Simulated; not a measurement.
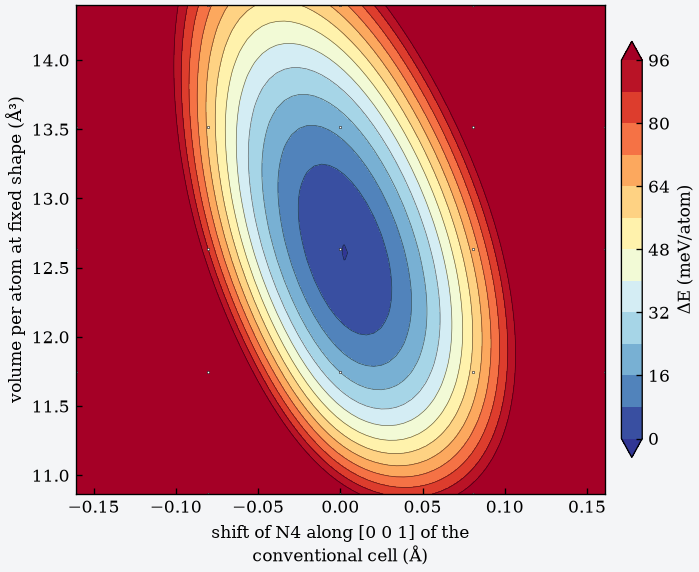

LiMgBN2 (I-4m2, No. 119; 5 atoms in the cell). The energy is mapped over a free internal coordinate and the cell. Coordinates scanned: (1) shift of N4 along [0 0 1] of the conventional cell, Cartesian (0 0 1), its symmetry partners moved as symmetry demands (measured in the relaxed cell); (2) volume per atom at fixed shape. Nothing is relaxed (all other coordinates fixed). The scan uses a 5 × 5 grid. Points are written as (first, second). All energies are given in meV/atom relative to the lowest grid point. Method: DFT PBEsol, scalar-relativistic, plane waves, PAW. Settings: cutoff 520 eV, k-mesh 8×8×8, gaussian smearing 0.05 eV, no spin polarisation.

The picture shows filled contours, dots at the grid points, one colour for all values above the top of the scale. Between grid points the surface is interpolated.

### Estimate the position of the minimum and the force constants in these coordinates.

The interpolated minimum is at the first coordinate ≈ 0.000 Å, volume per atom at fixed shape ≈ 12.63 Å³. The curvatures there are about 116 eV/Å² and 0.27 eV/(Å³)², with a cross term of about 2.7 eV/(Å·Å³) (per cell of 5 atoms). Round the minimum the valley is somewhat tilted: raising the first coordinate shifts the best value of volume per atom at fixed shape downwards (coupling k₁₂/√(k₁₁k₂₂) about 0.5).

Timing: the run behind this (5 atoms in its input) took 7.4 min of wall time on one thread of Arm Neoverse N1. The command was `dft run input.yaml --threads 1 --pin off --max-ram 2048MiB --backend cpu --events-out ev --progress --plain --runs-dir out`. The host was shared with other jobs. The program was a development build.
